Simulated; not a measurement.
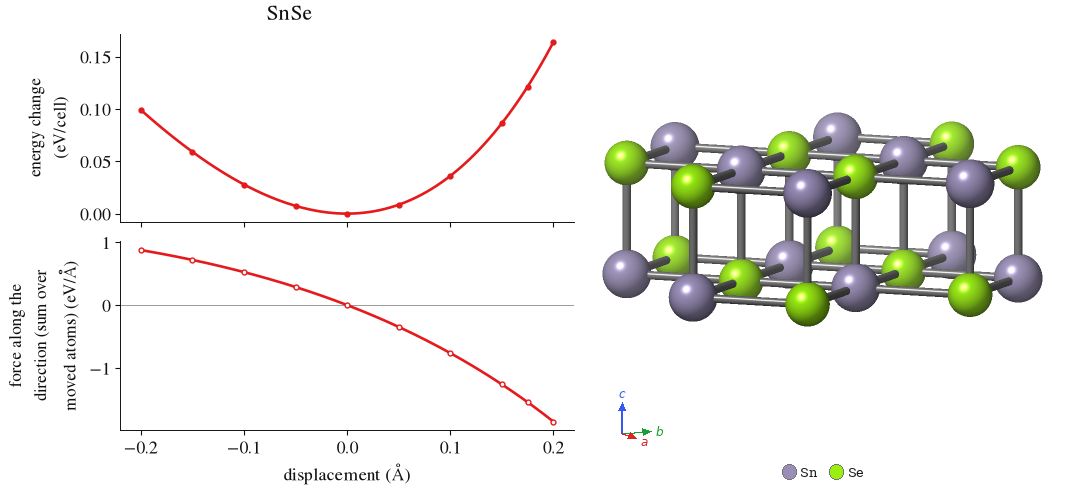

Method: one atom of a crystal moved along a line, all else fixed, by plane-wave density functional theory with PAW datasets, free energies less that of the undisturbed cell; scalar-relativistic. Level: LDA, no spin polarisation.

- wave cutoff: 420 eV
- k mesh: 6×6×4
- occupations: Gaussian
- smearing width: 0.05 eV
- k shift: (0, 0, 0) (mesh steps)
- start: relaxed
- moved atom: 1
- direction: (0, 0, 1) (Cartesian unit vector)

Starting cell:
```xyz
4
Lattice="4.1899 0.0000 0.0000 0.0000 4.1899 0.0000 0.0000 0.0000 10.9796" Properties=species:S:1:pos:R:3 pbc="T T T"
Sn    2.0949    0.0000    4.1521
Sn    0.0000    2.0949    6.8275
Se    2.0949    0.0000    6.8269
Se    0.0000    2.0949    4.1527
```

Figure. Energy change and force along the direction (sum over moved atoms) against displacement for SnSe, space group P4/nmm (No. 129). The slab (repeated in the plane, vacuum cut away) is drawn beside the plot.

The energy rises on both sides of the starting structure, which is therefore the lowest of these points. The energy change is 0.0990 eV/cell at displacement −0.200 Å and 0.1638 eV/cell at 0.200 Å; the lowest computed point is at displacement 0.000 Å (0.0000 eV/cell). The force along the direction (sum over moved atoms) falls from 0.87 eV/Å at displacement −0.200 Å to −1.85 eV/Å at 0.200 Å, and changes sign near 0.000 Å. The harmonic force constant k (E = k x²/2 near the start) is 6.32 eV/Å².

Run times: 10 of the runs behind this (LDA single point; inputs of 4 atoms) needed 14 to 20 s of wall time each (median 15 s), on one thread of Intel Xeon Platinum 8259CL (Skylake/Cascade Lake). Launch command: `dft run input.yaml --threads 1 --pin off --max-ram 2560MiB --backend cpu --events-out ev --progress --plain --runs-dir out`. The hosts were shared, and the program was a development build.
